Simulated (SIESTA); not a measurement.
## HfN: 7 runs along one coordinate

System: HfN (Fm-3m, 2 atoms in the cell).
Method: Kohn-Sham DFT of a periodic cell, PBEsol, PseudoDojo 0.4 standard, converted to PSML, no spin polarisation (SIESTA 5.4.2).

The 7 runs differ only in the geometry, by an even scaling of the cell at fixed fractional positions. The structure derives from an entry of the Crystallography Open Database.

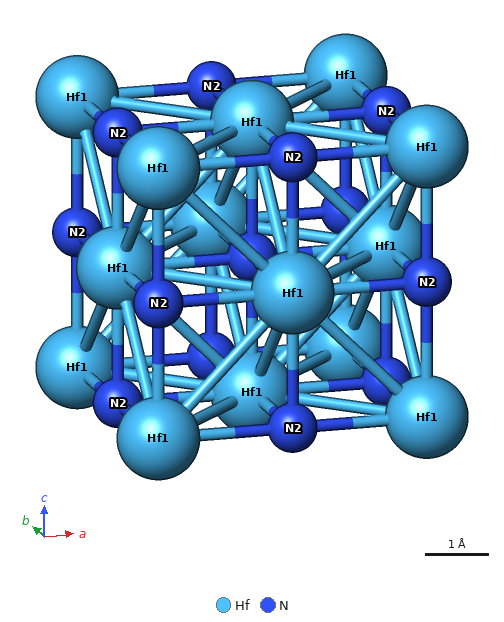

Figure 1. The structure of run 4 (ball-and-stick view of the cell 4 times as large as that of the calculation, set on its symmetry axes, seen slightly off an axis; atoms are numbered from 1 in the order of the input).

**Input of run 4**
```
SystemName                      HfN
SystemLabel                     HfN
NumberOfSpecies                 2
NumberOfAtoms                   2
%block ChemicalSpeciesLabel
  1  72 Hf
  2   7 N
%endblock ChemicalSpeciesLabel

LatticeConstant                 1.0 Ang
%block LatticeVectors
     0.0000000000     2.2560000000     2.2560000000
     2.2560000000     0.0000000000     2.2560000000
     2.2560000000     2.2560000000     0.0000000000
%endblock LatticeVectors
AtomicCoordinatesFormat         Fractional
%block AtomicCoordinatesAndAtomicSpecies
     0.0000000000     0.0000000000     0.0000000000  1  Hf
     0.5000000000     0.5000000000     0.5000000000  2  N
%endblock AtomicCoordinatesAndAtomicSpecies

%block kgrid.MonkhorstPack
   10   0   0  0.0
    0  10   0  0.0
    0   0  10  0.0
%endblock kgrid.MonkhorstPack
XC.Functional                   GGA
XC.Authors                      PBEsol
PAO.BasisSize                   DZP
PAO.EnergyShift                 0.003 Ry
Mesh.Cutoff                     800 Ry
OccupationFunction              FD
ElectronicTemperature           0.05 eV
MaxSCFIterations                120
SCF.MustConverge                false
SCF.Mixer.Method                Pulay
SCF.Mixer.Weight                0.25
SCF.Mixer.History               8
SCF.DM.Tolerance                5.0e-05
SCF.H.Tolerance                 1.0e-03 eV
WriteForces                     true
Charge.Mulliken                 end
%block PAO.Basis
  Hf 5
  n=5 0 2
    3.241 0.000
  n=6 0 2
    8.114 0.000
  n=5 1 2
    3.929 0.000
  n=6 1 1
    8.114
  n=5 2 2
    7.842 0.000
%endblock PAO.Basis
```

Command:
```bash
siesta < HfN.fdf > HfN.out 2>&1
```

Run 6 differs from it as follows:
```diff
-     0.0000000000     2.2560000000     2.2560000000
-     2.2560000000     0.0000000000     2.2560000000
-     2.2560000000     2.2560000000     0.0000000000
+     0.0000000000     2.2856876150     2.2856876150
+     2.2856876150     0.0000000000     2.2856876150
+     2.2856876150     2.2856876150     0.0000000000
```

**Results, with one run withheld**

```csv
run,volume per atom (Å³),"free energy per atom, from the lowest run given (meV)",pressure (GPa)
1,10.793,47.94,22.18
2,11.023,21.90,14.46
3,11.252,6.27,7.54
4,11.482,0.00,1.30
5,11.712,2.38,−4.40
6,11.941,?,?
7,12.171,28.95,−13.68
```

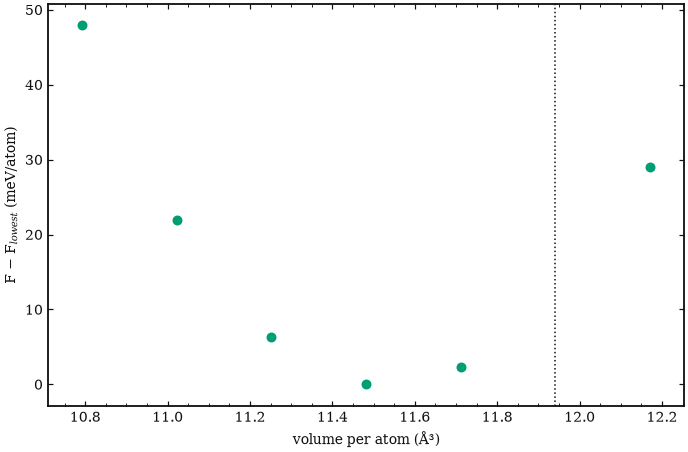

Figure 2. Free energy per atom of the runs given; the dotted line marks run 6.

Estimate the energy of run 6 from the others.

A cubic polynomial in V^(−2/3) (the Birch–Murnaghan form), fitted to the 6 runs given, misses them by at most 0.06 meV per atom. With x = V^(−2/3) − 0.19753 Å⁻², it reads F = 1.4635 + 1981.3 x + 6.1305e+05 x² + 4.1427e+05 x³ (meV per atom). At run 6 it gives 12.18 meV per atom, and the run itself gives 12.32. The slope of the fit gives a pressure −dF/dV of −9.37 GPa there, and the run prints −9.35 GPa. The fit has its minimum at 11.532 Å³ per atom, where V d²F/dV² gives 290 GPa: the bulk modulus at this level, since symmetry fixes the shape and the positions.

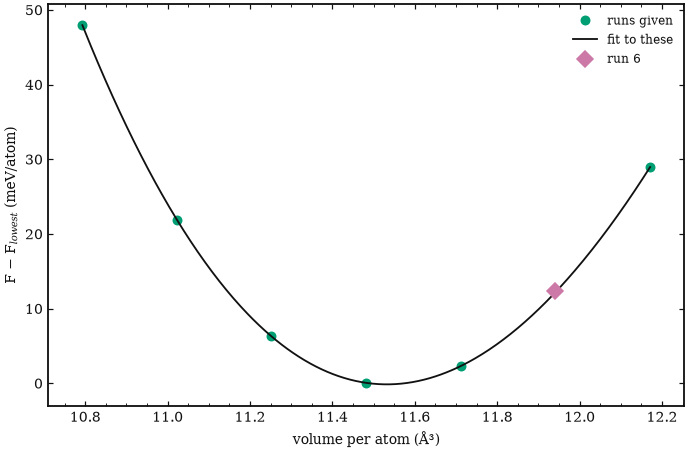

Figure 3. The fit and the withheld run.

**Some lines of the output (run 6)**
```
[...]
outcell: Cell volume (Ang**3)        :     23.8825
stepf: Fermi-Dirac step function
siesta: Etot    =     -1814.218590
siesta: FreeEng =     -1814.221800
        iscf     Eharris(eV)        E_KS(eV)     FreeEng(eV)     dDmax    Ef(eV) dHmax(eV)
siesta: E_KS(eV) =            -1818.7433
siesta: E_KS - E_eggbox =     -1818.7433
siesta: Etot    =     -1818.743257
siesta: FreeEng =     -1818.749319
siesta:         Fermi =      -4.157819
siesta: Cell volume =         23.882546 Ang**3
    Orbital volume contribution        =           1.929689 eV
```

Notes: Points of doubt noted for this run: mulliken charges of long orbitals. Spin–orbit coupling is left out, which matters for Hf. The cell holds an odd number of electrons but the run has no spin polarisation. With a small basis of atomic orbitals these values can differ much from converged plane-wave results.

Timing: 7 timed runs behind this (PBEsol single point; inputs of 2 atoms) needed 1.9 to 2.7 min of wall time each (median 2.3 min), on one thread of AMD EPYC 7R43 (Zen 3). Launch command of the longest: `siesta HfN.fdf > HfN.out 2>&1`. The hosts were shared with other jobs.
